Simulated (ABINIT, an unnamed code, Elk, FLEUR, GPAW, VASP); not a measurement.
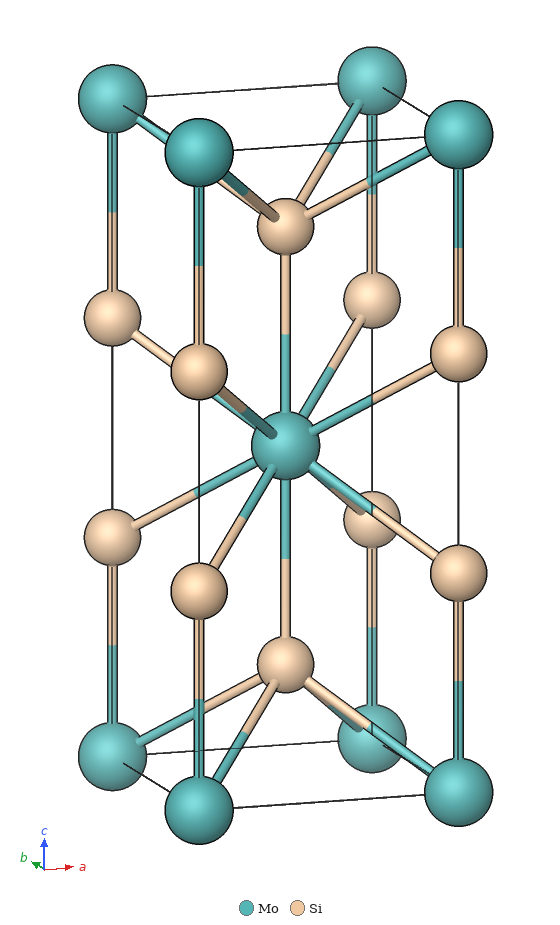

Si2Mo, space group I4/mmm (No. 139), a = 3.200 Å, b = 3.200 Å, c = 7.861 Å, α = 90.00°, β = 90.00°, γ = 90.00° (13.42 Å³/atom). This ball-and-stick model is shown slightly off an axis. The parallelepiped is the conventional unit cell. The cell is a structure as deposited in the Crystallography Open Database.

The cell was scaled uniformly, at fixed shape and fractional positions, in seven programs or potential sets. Alike in all runs: functional PBE; k mesh 12 × 12 × 12 on the run's cell of 3 atoms; occupations fermi-dirac, width 0.05 eV; no spin polarisation; no spin-orbit coupling.

Energies from GPAW (PAW data 1.2.1):

| volume (Å³/atom) | E − E(lowest point) (meV/atom) |
| --- | --- |
| 12.611 | 52.68 |
| 12.879 | 26.71 |
| 13.148 | 9.88 |
| 13.416 | 1.26 |
| 13.684 | 0.00 |
| 13.953 | 5.36 |
| 14.221 | 16.65 |

> Fit a third-order Birch-Murnaghan equation of state to these points.

V0 = 13.60 Å³/atom, B0 = 207 GPa and B0′ = 4.4. V0 lies 1.4 % above the volume of the cell as given.

The same fit in all programs:

| program | V0 (Å³/atom) | B0 (GPa) | B0′ |
| --- | --- | --- | --- |
| GPAW (PAW data 1.2.1) | 13.60 | 207 | 4.4 |
| ABINIT (JTH PAW PBE v2.0) | 13.57 | 208 | 4.4 |
| VASP (PBE potentials, release 64 Mo_sv, Si) | 13.57 | 208 | 4.4 |
| unnamed code (unnamed-code PAW soft_1) | 13.56 | 208 | 4.4 |
| FLEUR (all-electron) | 13.57 | 208 | 4.4 |
| unnamed-code LAPW (all-electron) | 13.56 | 208 | 4.4 |
| Elk (all-electron) | ? | ? | ? |

> What does Elk (all-electron) give?

V0 = 13.57 Å³/atom, B0 = 208 GPa and B0′ = 4.4. The other rows span 13.56 to 13.60 Å³/atom and 207 to 208 GPa.

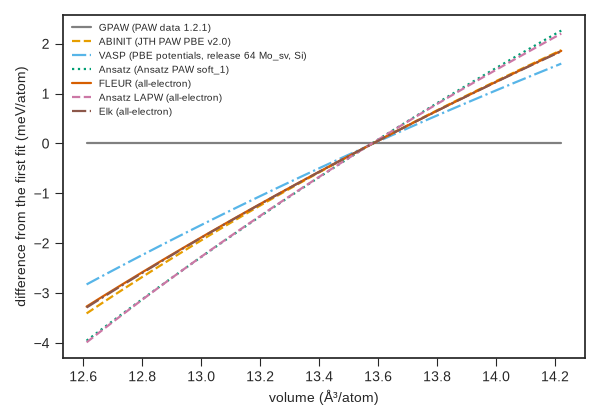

Each fitted curve, counted from its own minimum, less that of GPAW (PAW data 1.2.1). With one functional throughout, the spread comes from potentials, basis sets and numerical settings; B0′ is uncertain by a few tenths over so narrow a range.

Caveat: the cell was scaled at fixed shape and fractional positions, which overstates the stiffness of a crystal with free parameters, most of all of layers and chains.

Wall time of the runs with 3 atoms in the input, where recorded: PBE equation of state in the unnamed code (2 runs), 32 to 73 s each on 1 to 2 threads. The hosts were shared, and the unnamed code was a development build.
